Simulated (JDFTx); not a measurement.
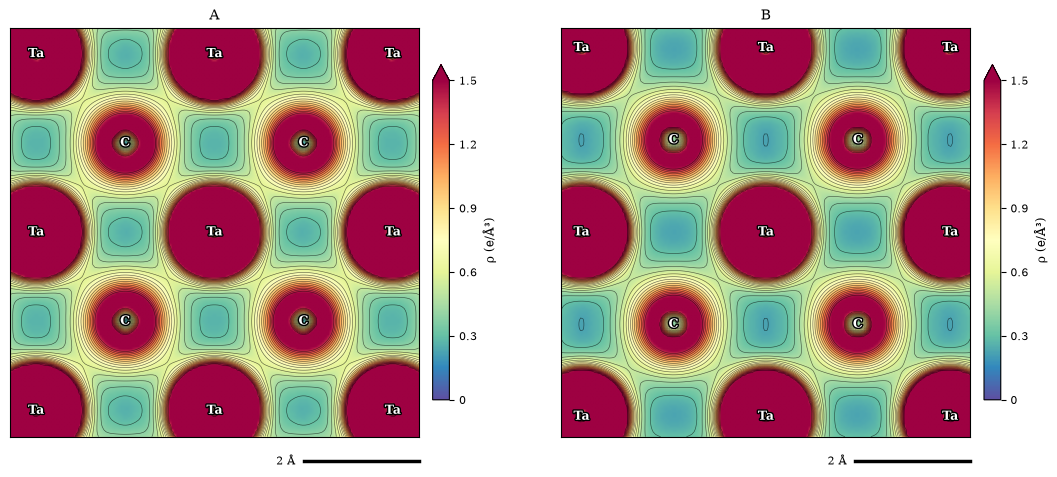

TaC. The valence charge density (pseudo) of two cells that differ in size, on the (101) plane of each (indices in the axes of the calculation cell), at one length scale and on one colour scale: B has 11.6 Å³ an atom and A 10.5.

Theory: JDFTx, Kohn-Sham DFT of a periodic cell, PBE, PseudoDojo-SR-PBE-0.5-standard.

The larger cell:

```xyz
2
Lattice="0.0000 2.2666 2.2666 2.2666 0.0000 2.2666 2.2666 2.2666 0.0000" Properties=species:S:1:pos:R:3 pbc="T T T"
Ta    0.0000    0.0000    0.0000
C     2.2666    2.2666    2.2666
```

The smaller cell: a = 3.101 Å, b = 3.101 Å, c = 3.101 Å, α = 60.00°, β = 60.00°, γ = 60.00°.

What changes from the larger cell to the smaller?

Answer. From the larger cell to the smaller, Ta–C goes from 2.27 to 2.19 Å, and the density at its midpoint from 0.53 to 0.61 e/Å³; the pressure goes from −12 to 22 GPa.

Of two timed runs behind this (PBE equation of state; inputs of 2 atoms), the shorter took 46 s of wall time and the longer 51 s, on one thread of Arm Neoverse V1. Launch command: `jdftx -c 1 -i TaC.in -o TaC.out`. The hosts were shared, so the times are rough.
